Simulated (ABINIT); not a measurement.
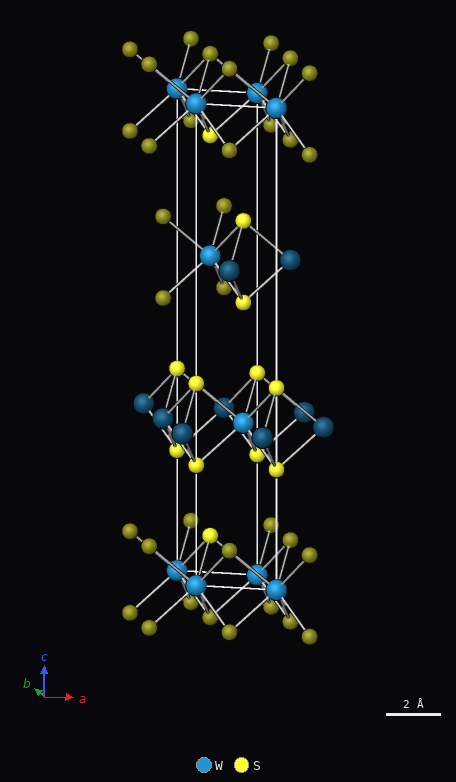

Figure 1. The input geometry (ball-and-stick view of the cell 3 times as large as that of the calculation, set on its symmetry axes, seen slightly off an axis; neighbours outside the cell are drawn fainter).

## Optical-spectrum calculation of WS$_{2}$ (part 1 of 2)

WS$_{2}$ (3 atoms in the cell), computed with Kohn-Sham DFT of a periodic cell, LDA, PseudoDojo NC SR LDA v0.4.1 standard, no spin polarisation (ABINIT 10.8.3).

The structure derives from an entry of the Crystallography Open Database.

**The program's output**
```
.Version 10.8.3 of ABINIT
 DATASET    1 : space group R3 m (#160); Bravais hR (rhombohedral)
================================================================================
 Values of the parameters that define the memory need for DATASET  1.
     intxc =       0    ionmov =       0      iscf =       7    lmnmax =       8
     lnmax =       8     mgfft =      60  mpssoang =       4    mqgrid =    3001
     natom =       3  nloc_mem =       1    nspden =       1   nspinor =       1
    nsppol =       1      nsym =       6    n1xccc =    2501    ntypat =       2
    occopt =       1   xclevel =       1
       mpw =        2866          nfft =      216000          nkpt =         189
================================================================================
================================================================================

 DATASET    2 : space group R3 m (#160); Bravais hR (rhombohedral)
================================================================================
 Values of the parameters that define the memory need for DATASET  2.
     intxc =       0    ionmov =       0      iscf =      -2    lmnmax =       8
     lnmax =       8     mgfft =      60  mpssoang =       4    mqgrid =    3001
     natom =       3  nloc_mem =       1    nspden =       1   nspinor =       1
    nsppol =       1      nsym =       6    n1xccc =    2501    ntypat =       2
    occopt =       1   xclevel =       1
       mpw =        2866          nfft =      216000          nkpt =         189
================================================================================
================================================================================

 DATASET    3 : space group R3 m (#160); Bravais hR (rhombohedral)
================================================================================
 Values of the parameters that define the memory need for DATASET  3.
     intxc =       0    ionmov =       0      iscf =       7    lmnmax =       8
     lnmax =       8     mgfft =      60  mpssoang =       4    mqgrid =    3001
     natom =       3  nloc_mem =       1    nspden =       1   nspinor =       1
    nsppol =       1      nsym =       6    n1xccc =    2501    ntypat =       2
    occopt =       1   xclevel =       1
       mpw =        2866          nfft =      216000          nkpt =         189
================================================================================
================================================================================

--------------------------------------------------------------------------------
------------- Echo of variables that govern the present computation ------------
--------------------------------------------------------------------------------
 -outvars: echo values of preprocessed input variables --------
            acell      1.2145956366E+01  1.2145956366E+01  1.2145956366E+01 Bohr
              amu      1.83850000E+02  3.20660000E+01
           diemac      6.00000000E+00
             ecut      3.00000000E+01 Hartree
           getden1          0
           getden2          1
           getden3          0
           getwfk1          0
           getwfk2          0
           getwfk3          2
             iscf1          7
             iscf2         -2
             iscf3          7
                       outvar_i_n : Printing only first  50 k-points.
              ixc           7
           jdtset        1    2    3
                       outvar_i_n : Printing only first  50 k-points.
         kptrlatt       12    0    0      0   12    0      0    0   12
          kptrlen      7.16130613E+01
            natom           3
            nband1         13
            nband2         23
            nband3         19
           nbdbuf1          0
           nbdbuf2          4
           nbdbuf3          0
           ndtset           3
            ngfft          60      60      60
             nkpt         189
            nstep1         80
            nstep2        120
            nstep3         80
             nsym           6
           ntypat           2
        optdriver1          0
        optdriver2          0
        optdriver3          8
           prtden1          1
           prtden2          0
           prtden3          1
        prtebands           0
           prteig           0
           prtevk1          0
           prtevk2          0
           prtevk3          1
            prtwf1          0
            prtwf2          1
            prtwf3          1
            rprim      2.4566839060E-01  1.4183671150E-01  9.5892095040E-01
                      -2.4566839060E-01  1.4183671150E-01  9.5892095040E-01
                       0.0000000000E+00 -2.8367342290E-01  9.5892095040E-01
          spgroup         160
           tolvrs1     1.00000000E-12
           tolvrs2     0.00000000E+00
           tolvrs3     0.00000000E+00
           tolwfr1     0.00000000E+00
           tolwfr2     1.00000000E-12
           tolwfr3     0.00000000E+00
            typat      1  2  2
         wfk_task1          0
         wfk_task2          0
         wfk_task3          7
                       outvars : Printing only first  50 k-points.
           xangst      0.0000000000E+00  0.0000000000E+00  0.0000000000E+00
                      -1.5194780938E-16  3.7342966623E-10  1.0742690000E+01
                       9.2771436933E-17  4.8224490253E-10  1.3873047000E+01
            xcart      0.0000000000E+00  0.0000000000E+00  0.0000000000E+00
                      -2.8713974516E-16  7.0567979647E-10  2.0300741955E+01
                       1.7531260811E-16  9.1131079140E-10  2.6216259361E+01
             xred      0.0000000000E+00  0.0000000000E+00  0.0000000000E+00
                       5.8100000000E-01  5.8100000000E-01  5.8100000000E-01
                       7.5030000000E-01  7.5030000000E-01  7.5030000000E-01
            znucl       74.00000   16.00000

================================================================================

 chkinp: Checking input parameters for consistency, jdtset=   1.

 chkinp: Checking input parameters for consistency, jdtset=   2.

 chkinp: Checking input parameters for consistency, jdtset=   3.

================================================================================
== DATASET  1 ==================================================================

--- !DatasetInfo
iteration_state: {dtset: 1, }
dimensions: {natom: 3, nkpt: 189, mband: 13, nsppol: 1, nspinor: 1, nspden: 1, mpw: 2866, }
cutoff_energies: {ecut:  30.0, pawecutdg:  -1.0, }
electrons: {nelect:   2.60000000E+01, charge:   0.00000000E+00, occopt:   1.00000000E+00, tsmear:   1.00000000E-02, }
meta: {optdriver: 0, ionmov: 0, optcell: 0, iscf: 7, paral_kgb: 0, }
...

 Exchange-correlation functional for the present dataset will be:
  LDA: Perdew-Wang 92 LSD fit to Ceperley-Alder data - ixc=7
  J.P.Perdew and Y.Wang, PRB 45, 13244 (1992)

 Real(R)+Recip(G) space primitive vectors, cartesian coordinates (Bohr,Bohr^-1):
 R(1)=  2.9838776  1.7227425 11.6470120  G(1)=  0.1675672  0.0967450  0.0286196
 R(2)= -2.9838776  1.7227425 11.6470120  G(2)= -0.1675672  0.0967450  0.0286196
 R(3)=  0.0000000 -3.4454850 11.6470120  G(3)=  0.0000000 -0.1934899  0.0286196
 Unit cell volume ucvol=  3.5922549E+02 bohr^3
 Angles (23,13,12)=  2.84426739E+01  2.84426739E+01  2.84426739E+01 degrees

 getcut: wavevector=  0.0000  0.0000  0.0000  ngfft=  60  60  60
         ecut(hartree)=     30.000   => boxcut(ratio)=   2.00448

--- Pseudopotential description ------------------------------------------------
- pspini: atom type   1  psp file is ./W.upf
  74.00000  14.00000  180309                  znucl, zion, pspdat
12 -1012 3 -1 1380                            pspcod,pspxc,lmax,lloc,mmax
     nproj     2     2     2     2

- pspini: atom type   2  psp file is ./S.upf
  16.00000   6.00000  180309                  znucl, zion, pspdat
12 -1012 2 -1 1132                            pspcod,pspxc,lmax,lloc,mmax
     nproj     2     2     2     0

   7.42794390E+02                                ecore*ucvol(ha*bohr**3)
--------------------------------------------------------------------------------

================================================================================

--- !BeginCycle
iteration_state: {dtset: 1, }
solver: {iscf: 7, nstep: 80, nline: 4, wfoptalg: 0, }
tolerances: {tolvrs: 1.00E-12, }
...

     iter   Etot(hartree)      deltaE(h)  residm     vres2
 ETOT  1  -98.008494161834    -9.801E+01 1.195E-01 4.637E+02
 ETOT  2  -97.952535651561     5.596E-02 2.440E-02 6.363E+03
 ETOT  3  -98.133151202214    -1.806E-01 1.135E-03 2.332E+02
 ETOT  4  -98.141770620935    -8.619E-03 2.646E-04 2.627E+01
 ETOT  5  -98.142320339486    -5.497E-04 2.249E-05 2.322E+00
 ETOT  6  -98.142371777268    -5.144E-05 1.024E-05 1.443E-01
 ETOT  7  -98.142376197860    -4.421E-06 1.370E-06 5.283E-03
 ETOT  8  -98.142376378647    -1.808E-07 5.681E-07 1.614E-04
 ETOT  9  -98.142376390110    -1.146E-08 8.181E-08 8.949E-05
 ETOT 10  -98.142376394734    -4.624E-09 3.588E-08 4.178E-06
 ETOT 11  -98.142376395297    -5.636E-10 5.273E-09 4.351E-08
 ETOT 12  -98.142376395370    -7.275E-11 2.318E-09 4.062E-08
 ETOT 13  -98.142376395390    -1.951E-11 3.391E-10 5.146E-10
 ETOT 14  -98.142376395395    -5.272E-12 1.515E-10 2.018E-10
 ETOT 15  -98.142376395398    -2.601E-12 2.194E-11 1.081E-11
 ETOT 16  -98.142376395397     3.553E-13 9.912E-12 4.265E-13

 At SCF step   16       vres2   =  4.27E-13 < tolvrs=  1.00E-12 =>converged.

 Cartesian components of stress tensor (hartree/bohr^3)
  sigma(1 1)=  1.43144343E-04  sigma(3 2)= -2.05066693E-13
  sigma(2 2)=  1.43144341E-04  sigma(3 1)=  0.00000000E+00
  sigma(3 3)=  1.27919957E-04  sigma(2 1)=  0.00000000E+00

--- !ResultsGS
iteration_state: {dtset: 1, }
comment   : Summary of ground state results
lattice_vectors:
- [  2.9838776,   1.7227425,  11.6470120, ]
- [ -2.9838776,   1.7227425,  11.6470120, ]
- [  0.0000000,  -3.4454850,  11.6470120, ]
lattice_lengths: [  12.14596,   12.14596,   12.14596, ]
lattice_angles: [ 28.443,  28.443,  28.443, ] # degrees, (23, 13, 12)
lattice_volume:   3.5922549E+02
convergence: {deltae:  3.553E-13, res2:  4.265E-13, residm:  9.912E-12, diffor: null, }
etotal    :  -9.81423764E+01
entropy   :   0.00000000E+00
fermie    :   3.42450184E-01
cartesian_stress_tensor: # hartree/bohr^3
- [  1.43144343E-04,   0.00000000E+00,   0.00000000E+00, ]
- [  0.00000000E+00,   1.43144341E-04,  -2.05066693E-13, ]
- [  0.00000000E+00,  -2.05066693E-13,   1.27919957E-04, ]
pressure_GPa:  -4.0621E+00
xred      :
- [  0.0000E+00,   0.0000E+00,   0.0000E+00,  W]
- [  5.8100E-01,   5.8100E-01,   5.8100E-01,  S]
- [  7.5030E-01,   7.5030E-01,   7.5030E-01,  S]
cartesian_forces: # hartree/bohr
- [  4.82541222E-18,  -1.38511235E-18,  -1.13373536E-02, ]
- [ -4.11003329E-18,   3.73515280E-18,   1.15303982E-02, ]
- [ -7.15378932E-19,  -2.35004045E-18,  -1.93044543E-04, ]
force_length_stats: {min:   1.93044543E-04, max:   1.15303982E-02, mean:   7.68693213E-03, }
...

 Integrated electronic density in atomic spheres:
 ------------------------------------------------
 Atom  Sphere_radius  Integrated_density
    1        2.00000         10.18514249
    2        2.00000          3.94403428
    3        2.00000          3.96788864
================================================================================

 ----iterations are completed or convergence reached----
```
